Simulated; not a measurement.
The cell of NaCuTe (P4/nmm). Origin of the cell: a calculation's input that goes back to an entry of the Crystallography Open Database (an earlier step may have relaxed or displaced it).

```yaml
crystal:
  lattice:
    - [4.38000, 0.00000, 0.00000]
    - [0.00000, 4.38000, 0.00000]
    - [0.00000, 0.00000, 7.11000]
  atoms:
    - { symbol: Na, position: [0.50000, 0.00000, 0.16600] }
    - { symbol: Na, position: [0.00000, 0.50000, 0.83400] }
    - { symbol: Cu, position: [0.00000, 0.00000, 0.50000] }
    - { symbol: Cu, position: [0.50000, 0.50000, 0.50000] }
    - { symbol: Te, position: [0.50000, 0.00000, 0.72300] }
    - { symbol: Te, position: [0.00000, 0.50000, 0.27700] }
```

Bond valence s = exp((R0 − d)/b), R0 fitted to published crystal structures with b = 0.37 Å; R0 in Å: Na+–Te 2.647; Cu+–Te 2.158.

Calculate the bond-valence sums (anions within 5 Å).

Answer.
```json
{"site": "Na1", "x, y, z": "0.500, 0.000, 0.166", "formal valence": "+1", "bond-valence sum": "1.19", "difference": "0.19"}
{"site": "Cu1", "x, y, z": "0.000, 0.000, 0.500", "formal valence": "+1", "bond-valence sum": "0.92", "difference": "-0.08"}
{"site": "Te1", "x, y, z": "0.500, 0.000, 0.723", "formal valence": "−2", "bond-valence sum": "2.11", "difference": "0.11"}
```

The global instability index (root mean square of the differences over all atoms) is 0.14 v.u.: moderate strain, common in real structures. The cell was not relaxed for this table, and a volume that is off by a few per cent shifts all sums together.

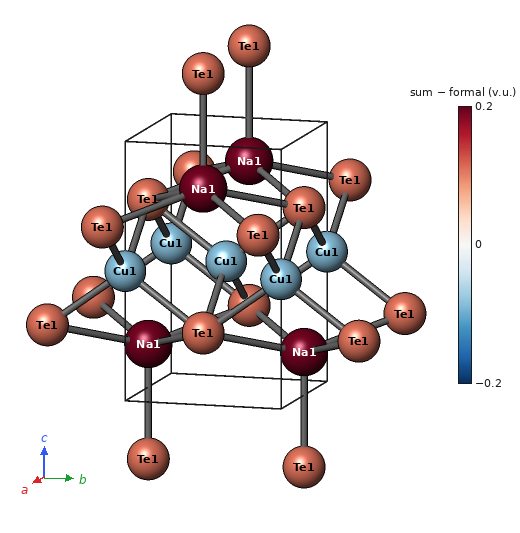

Atoms coloured by sum less the size of the formal valence, view slightly off an axis.

The run behind this (6 atoms in its input) took 1.9 min of wall time on 2 threads (processor not recorded). The program was a development build.
